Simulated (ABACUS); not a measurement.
## Energy of ZrIr along an even scaling of the cell

System: ZrIr (Pm-3m, 2 atoms in the cell).
Method: Kohn-Sham DFT of a periodic cell, PBE, PseudoDojo NC SR 0.4.1 PBE standard, no spin polarisation (ABACUS 3.10.1).

The 7 runs differ only in the geometry, by an even scaling of the cell at fixed fractional positions. The structure derives from an entry of the Crystallography Open Database.

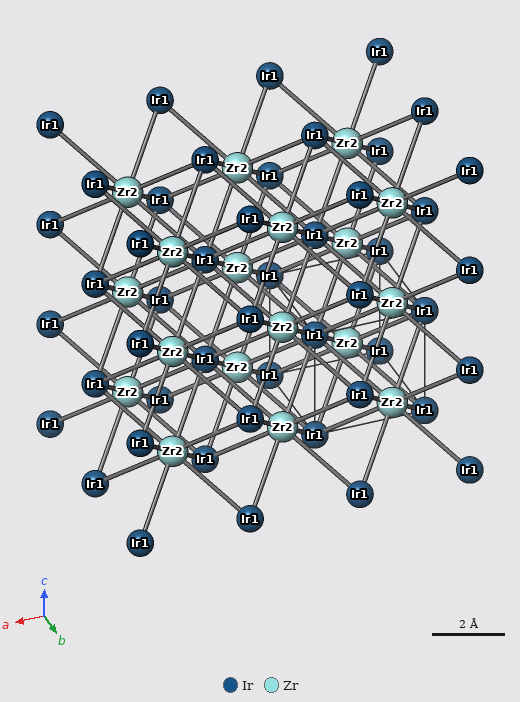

Figure 1. The structure of run 4 (ball-and-stick view of the cell of the calculation, repeated 3 × 2 × 3, seen at an oblique angle; atoms are numbered from 1 in the order of the input).

## The input of run 4
```
INPUT_PARAMETERS
suffix              ZrIr
calculation         scf
basis_type          pw
pseudo_dir          ./
symmetry            1
dft_functional      pbe
ecutwfc             68
pseudo_rcut         10
nspin               1
nbands              19
ks_solver           dav
smearing_method     fd
smearing_sigma      0.00367493
scf_thr             1e-08
scf_nmax            100
mixing_type         broyden
mixing_beta         0.7
cal_force           1
cal_stress          1
kpar                4
```

## File STRU of run 4
```
ATOMIC_SPECIES
Ir 192.2170 Ir.upf
Zr 91.2240 Zr.upf

LATTICE_CONSTANT
1.8897261246

LATTICE_VECTORS
3.3180000000 0.0000000000 0.0000000000
0.0000000000 3.3180000000 0.0000000000
0.0000000000 0.0000000000 3.3180000000

ATOMIC_POSITIONS
Direct

Ir
0.0
1
0.0000000000 0.0000000000 0.0000000000 1 1 1

Zr
0.0
1
0.5000000000 0.5000000000 0.5000000000 1 1 1
```

## File KPT of run 4
```
K_POINTS
0
Gamma
8 8 8 0 0 0
```

Command:
```bash
OMP_NUM_THREADS=1 mpirun -np 4 abacus > log
```

Run 3 differs from it as follows:
```diff
-3.3180000000 0.0000000000 0.0000000000
-0.0000000000 3.3180000000 0.0000000000
-0.0000000000 0.0000000000 3.3180000000
+3.2957308726 0.0000000000 0.0000000000
+0.0000000000 3.2957308726 0.0000000000
+0.0000000000 0.0000000000 3.2957308726
```

## Results, with one run withheld

| run | volume per atom (Å³) | free energy per atom, from the lowest run given (meV) | pressure (GPa) |
| --- | --- | --- | --- |
| 1 | 17.168 | 27.09 | 10.66 |
| 2 | 17.534 | 8.19 | 5.95 |
| 3 | 17.899 | ? | ? |
| 4 | 18.264 | 0.00 | −2.13 |
| 5 | 18.629 | 8.84 | −5.60 |
| 6 | 18.995 | 25.18 | −8.74 |
| 7 | 19.360 | 48.29 | −11.55 |

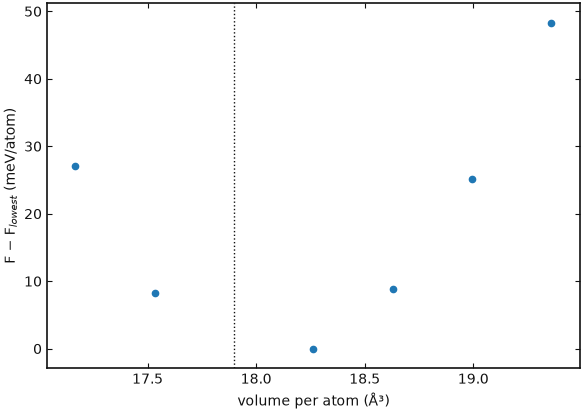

Figure 2. Free energy per atom of the runs given; the dotted line marks run 3.

Estimate the energy of run 3 from the others.

A cubic polynomial in V^(−2/3) (the Birch–Murnaghan form), fitted to the 6 runs given, misses them by at most 0.02 meV per atom. With x = V^(−2/3) − 0.14401 Å⁻², it reads F = 0.5041 − 2910.3 x + 1.1448e+06 x² + 76449 x³ (meV per atom). At run 3 it gives −0.49 meV per atom, and the run itself gives −0.51. The slope of the fit gives a pressure −dF/dV of 1.72 GPa there, and the run prints 1.71 GPa. The fit has its minimum at 18.059 Å³ per atom, where V d²F/dV² gives 191 GPa: the bulk modulus at this level, since symmetry fixes the shape and the positions.

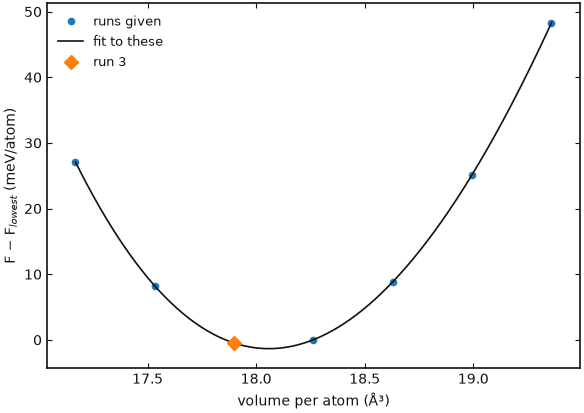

Figure 3. The fit and the withheld run.

## Some lines of the output (run 3)
```
[...]
                             Volume (A^3) = 35.7977
 E_Fermi        1.4562810911         19.8137207288
 E_Fermi        1.4712678371         20.0176258681
 E_Fermi        1.4413733153         19.6108900339
 E_Fermi        1.4435474572         19.6404707512
 E_Fermi        1.4429947513         19.6329508022
 E_Fermi        1.4430047103         19.6330863011
 E_Fermi        1.4430041182         19.6330782445
 E_KS(sigma->0) -331.6768101604      -4512.6945126453
 E_Fermi        1.4430031703         19.6330653476
 final etot is -4512.7007663 eV
 EFERMI = 19.633065348 eV
 TOTAL-PRESSURE: 17.062238 KBAR
 !FINAL_ETOT_IS -4512.7007662872165383 eV
```

Notes: Spin–orbit coupling is left out, which matters for Ir.

Timing: 7 timed runs behind this (PBE equation of state; inputs of 2 atoms) needed 4.7 to 5.4 s of wall time each (median 4.8 s), on 4 MPI ranks of AMD EPYC 9R14 (Zen 4). The hosts were shared, so the times are rough.
